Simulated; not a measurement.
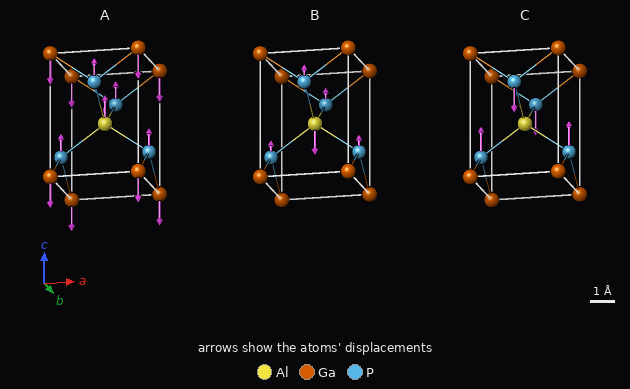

Modes of a crystal of AlGaP$_{2}$, space group P-4m2 (No. 115), at the zone centre. Displacements are drawn as pink arrows; their common scale and sign are arbitrary. Style: ball-and-stick. Shown: the cell of the calculation, from a free direction.

The calculation used DFT PBE, scalar-relativistic, plane waves, PAW.

Frequencies are those without the non-analytic (LO–TO) term.

**Which are infrared-active and which Raman-active?**

A is B₂, infrared- and Raman-active by symmetry (289 cm⁻¹). B is B₂, infrared- and Raman-active by symmetry (420 cm⁻¹). C is A₁, Raman-active by symmetry (347 cm⁻¹).

Time and hardware: the PBE phonon run behind this needed 7.1 min on one thread of Intel Xeon Platinum 8488C (Sapphire Rapids), with a peak memory of 1.5 GiB. The host was shared with other jobs. The program was a development build.
